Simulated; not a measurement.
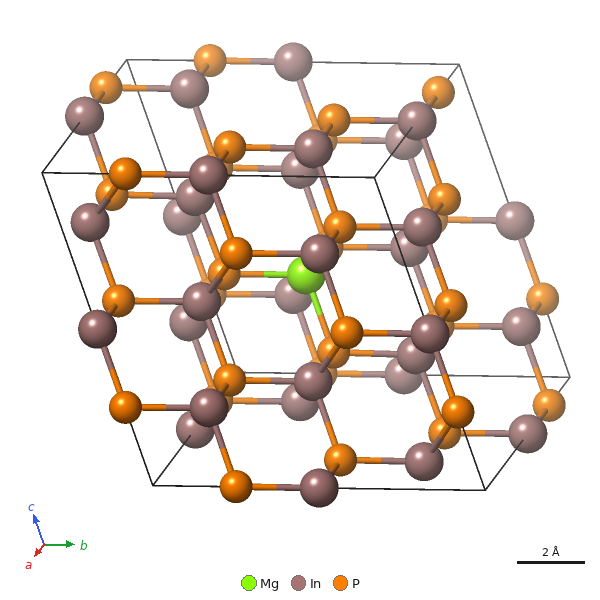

Structure drawing (ball-and-stick), viewed from a general direction. Thin lines show the supercell, with boundary atoms drawn in all their periodic places. The host is InP, in a cell of 32 sites, and the cell carries a charge of -1.

**Name the defect and give its surroundings.**

Magnesium on an indium site (a substitutional impurity). It is bonded to four P in a tetrahedral arrangement at about 2.5 Å.

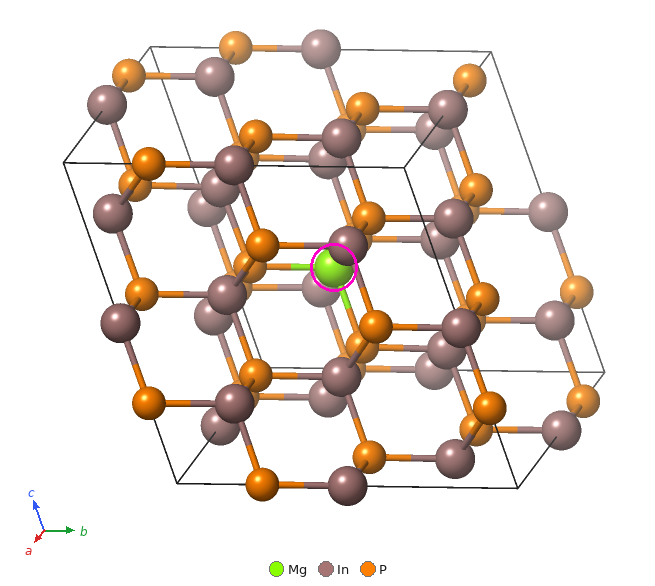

The same cell with a ring at the defect's site.

The atoms were relaxed in the host's cell with DFT LDA, scalar-relativistic, plane waves, PAW.

The LDA relaxation behind this (32 atoms in its input) took 90 s on 4 threads of Arm Neoverse V2, with a peak memory of 2.6 GiB. The machine was shared with other jobs. The program was a development build.
